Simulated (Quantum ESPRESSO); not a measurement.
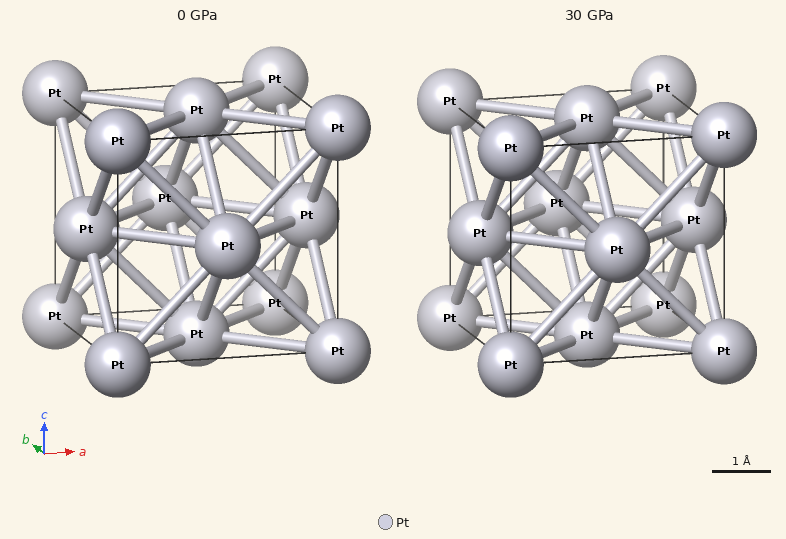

A crystal of Pt (set up in Fm-3m), relaxed (cell and atoms) at several target pressures. The picture shows the first and the last member. Style: ball-and-stick. Shown: the conventional cell (4 times the calculation's cell), slightly off an axis. Lengths and directions refer to the drawn axes.

Computed with Quantum ESPRESSO 7.5: PBE, SSSP 1.3 efficiency PBE. Set-up: plane-wave cutoff 857.2 eV; k-point mesh 12 × 12 × 12; occupations fermi-dirac; smearing width 0.05 eV; no spin polarisation.

```
pressure (GPa)  volume (Å³/atom)  a (Å)
             0            15.590  3.966
             2            15.469  3.955
             5            15.299  3.941
            10            15.039  3.918
            20                 ?      ?
            30            14.209  3.845
```

**Fill in the missing row.**

Murnaghan's form V = V₀(1 + B′P/B₀)^(−1/B′), with V₀ = 15.590 Å³ from the row at zero pressure, fits the other rows with B₀ = 253 GPa and B′ = 5.09 (largest miss 0.001 Å³). At 20 GPa it gives 15.590 × (1 + 5.09 × 20/253)^(−1/5.09) = 14.588 Å³ per atom. The calculation gives 14.590 Å³/atom (a = 3.879 Å). The estimate is 0.002 Å³/atom too low. From the first member to the last: Pt–Pt 2.804 → 2.719 Å.

The whole series:

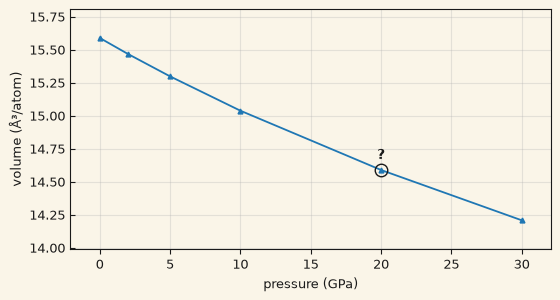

Whether another phase lies lower wasn't checked.

Cost: 6 timed runs behind this (PBE cell relaxation) took 53 to 75 s of wall time each (median 67 s), on one thread of Arm Neoverse V1. Launch command: `OMP_NUM_THREADS=1 pw.x -in pw.in > pw.out`. The hosts were shared, so the times are rough.
